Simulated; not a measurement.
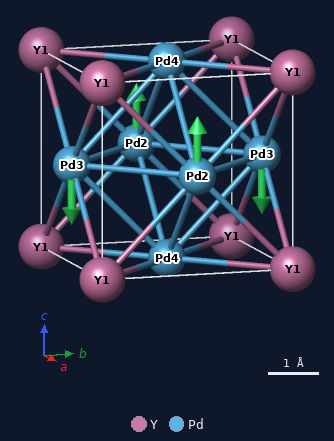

Normal modes of solid YPd3 at 1.02 times its rest volume, space group Pm-3m (No. 221), at the zone centre. The optical levels lie at 126 (×3), 137 (×3), 190 (×3) cm⁻¹. One mode is drawn. Displacements are drawn as green arrows; their common scale and sign are arbitrary. The picture is a ball-and-stick view of the cell of the calculation, seen slightly off an axis.

Level of theory: DFT LDA, scalar-relativistic, plane waves, PAW. Set-up: plane-wave cutoff 420 eV; k-point mesh 10 × 10 × 10; occupations fermi dirac; smearing width 0.15 eV; no spin polarisation.

The frequencies depend somewhat on the k-mesh and the smearing.

**Which of these frequencies is the drawn mode's?**

The level at 137 cm⁻¹. This is the T₂u mode (triply degenerate; one member of the set is drawn), optical level 2 of 3, counted from below, silent by symmetry (neither infrared- nor Raman-active). The Y atoms stay at rest; atoms of one kind move against one another, with no net shift of their sublattice.

Time and hardware: the LDA phonon run behind this needed 4.4 min (wall time) on one thread of Intel Xeon Platinum 8259CL (Skylake/Cascade Lake), with a peak memory of 1.7 GiB. The host was shared, so the time is rough. The program was a development build.
